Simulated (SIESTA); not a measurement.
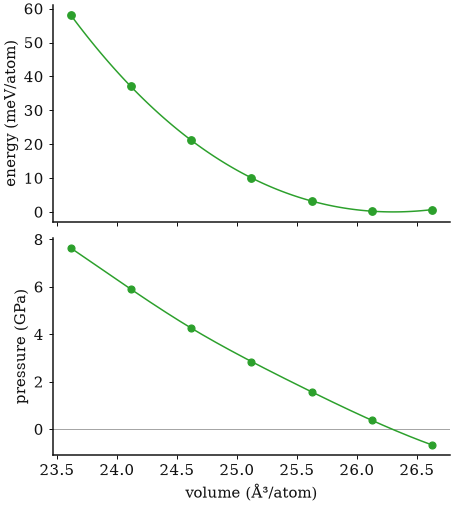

The picture above shows the energy and pressure against volume for CdS, space group P6_3mc (No. 186).

Cell as given: a = 4.150 Å, b = 4.150 Å, c = 6.737 Å, α = 90.00°, β = 90.00°, γ = 120.00°; 4 atoms.

Computed with SIESTA 5.4.2: DFT in numerical atomic orbitals with pseudopotentials, no spin polarisation; energies at scaled volumes of the given cell, shape and fractions fixed, counted from the fit's minimum, third-order Birch-Murnaghan fit. Level: PBE.

```
         setting                                       value
          k mesh                                       7×7×4
     occupations                                 Fermi–Dirac
  smearing width                                     0.05 eV
      potentials  PseudoDojo 0.4 standard, converted to PSML
program settings              basis TZDP, mesh cutoff 800 Ry
```

The numbers behind the figure:

| volume (Å³/atom) | energy (meV/atom) | pressure (GPa) |
| --- | --- | --- |
| 23.61 | 58.19 | 7.64 |
| 24.12 | 37.04 | 5.90 |
| 24.62 | 21.14 | 4.26 |
| 25.12 | 10.08 | 2.85 |
| 25.62 | 3.19 | 1.57 |
| 26.13 | 0.21 | 0.37 |
| 26.63 | 0.69 | −0.67 |

Limits of the calculation: mulliken charges of long orbitals; the atomic fractions, and in a volume scan the shape, are frozen while scaling, which makes layered, chain and framework solids too stiff.

Run time: the PBE equation of state behind this (4 atoms in its input) needed 7.1 min on one thread of Arm Neoverse V2. The host was shared, so the time is rough.
